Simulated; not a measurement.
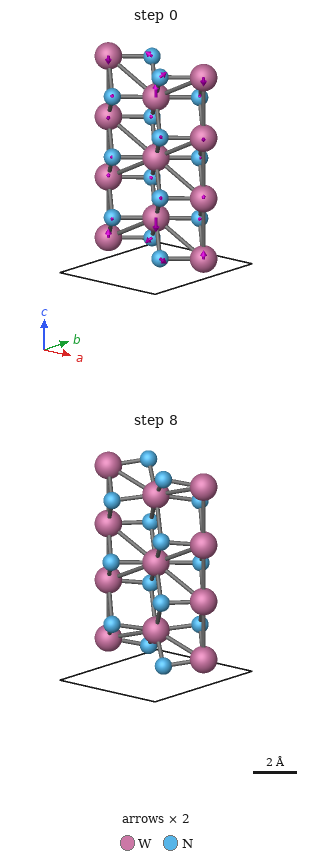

The structure of a slab of composition WN₂ (cut from the R-3m phase) before (top) and after (bottom) a relaxation, at one scale. The purple arrows give the displacements, 2 times their true length.

A ball-and-stick model of the cell of the calculation, outlined in the plane, without the vacuum (origin shifted), seen from a free direction.

The slab is the (1 1 0) face of WN2.

Computed with DFT PBE, scalar-relativistic, plane waves, PAW.

Input
```yaml
crystal:
  lattice:
    - [5.226989736, 0.0, 0.0]
    - [1.742329912, 5.7177187278, 0.0]
    - [0.0, 0.0, 24.0534117934]
  atoms:
    - { symbol: W, position: [0.5, 0.0, 0.3118060783] }
    - { symbol: "N", position: [0.227281274, 0.8181561781, 0.3118060783] }
    - { symbol: "N", position: [0.772718726, 0.1818438219, 0.3118060783] }
    - { symbol: W, position: [0.0, 0.0, 0.3745373855] }
    - { symbol: "N", position: [0.727281274, 0.8181561781, 0.3745373855] }
    - { symbol: "N", position: [0.272718726, 0.1818438219, 0.3745373855] }
    - { symbol: W, position: [0.5, 0.0, 0.4372686928] }
    - { symbol: "N", position: [0.227281274, 0.8181561781, 0.4372686928] }
    - { symbol: "N", position: [0.772718726, 0.1818438219, 0.4372686928] }
    - { symbol: W, position: [0.0, 0.0, 0.5] }
    - { symbol: "N", position: [0.727281274, 0.8181561781, 0.5] }
    - { symbol: "N", position: [0.272718726, 0.1818438219, 0.5] }
    - { symbol: W, position: [0.5, 0.0, 0.5627313072] }
    - { symbol: "N", position: [0.227281274, 0.8181561781, 0.5627313072] }
    - { symbol: "N", position: [0.772718726, 0.1818438219, 0.5627313072] }
    - { symbol: W, position: [0.0, 0.0, 0.6254626145] }
    - { symbol: "N", position: [0.727281274, 0.8181561781, 0.6254626145] }
    - { symbol: "N", position: [0.272718726, 0.1818438219, 0.6254626145] }
    - { symbol: W, position: [0.5, 0.0, 0.6881939217] }
    - { symbol: "N", position: [0.227281274, 0.8181561781, 0.6881939217] }
    - { symbol: "N", position: [0.772718726, 0.1818438219, 0.6881939217] }
basis:
  ecutwfc: 420
kpoints:
  mp_grid: { grid: [7, 6, 1] }
hamiltonian:
  xc: pbe
scf:
  occupations: { method: gaussian, width: 0.05 }
output:
  forces: true
  eigenvalues: true
relax:
  adjacent_minimum: "off"
  f_tol: 0.02
  max_steps: 60
efield:
  axis: 3
  dipole_correction: true
  ramp_width: 0.04
```

Launched with:
```bash
dft run input.yaml --threads 4 --pin off --max-ram 9216MiB --backend cpu --events-out ev --progress --plain --runs-dir out
```

What changed between the two?

Answer. The largest moves, 0.36 Å, are those of W4 and W16. W4 goes along the normal (−c). By element the largest moves are W 0.36 Å, N 0.20 Å. The cell stays as it was. Near-neighbour distances that change, for instance: W10–W16 3.018 → 3.379 Å, W13–W16 3.018 → 3.274 Å, W16–W19 3.018 → 2.773 Å, N14–W16 2.029 → 2.267 Å. Bond angles that change, for instance: W4–N8–W10 96.1° → 104.1°, W16–N17–W19 96.1° → 90.0°, W4–N8–W7 96.1° → 100.8°. After 7 accepted moves (8 points after the start) the energy has fallen by 4.713 eV per cell of the calculation. The largest force component goes from 6.6 to 0.0051 eV/Å. The line search rejected the trial step at point 5 of the run, counted from 0.

Run time: the PBE relaxation behind this (21 atoms in its input) took 10 min of wall time on 4 threads of Arm Neoverse V1, with a peak memory of 2.4 GiB. The host was shared, so the time is rough. The program was a development build.
